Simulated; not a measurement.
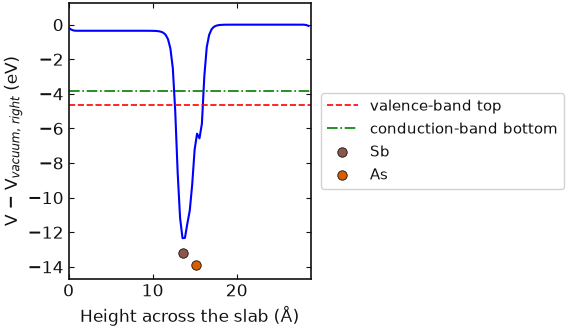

Plane-averaged electrostatic potential energy of an electron across the slab; circles at the bottom mark the heights of the atoms (positions after relaxation).

System: SbAs (slab), 2 atoms in the cell, biaxial strain −0.040, atoms relaxed.

Level of theory: DFT PBE+D3(BJ), scalar-relativistic, plane waves, PAW, no spin polarisation, 9×9×1 k mesh, 420 eV cutoff.

Question: What are the ionisation potential and the electron affinity of the slab?

Answer: From the vacuum level at the right face the ionisation potential is 4.65 eV and the electron affinity 3.83 eV; at the left face they are 4.30 and 3.48 eV. The slab's gap, their difference before rounding, is 0.82 eV.

Question: How thick are slab and vacuum?

Answer: The outermost atoms are 1.6 Å apart, which leaves 27.3 Å of vacuum in a cell 28.8 Å high.

Question: Do the two faces differ, and what does that say about the slab's dipole?

Answer: The vacuum levels differ by 0.35 eV, so the slab carries a dipole along its normal.

Spin-orbit coupling is left out, which matters for Sb.

The PBE+D3(BJ) relaxation behind this (2 atoms in its input) needed 40 s on one thread (processor not recorded). The command was `dft run input.yaml --threads 1 --pin off --max-ram 3072MiB --backend cpu --events-out ev --progress --plain --runs-dir out`. The program was a development build.
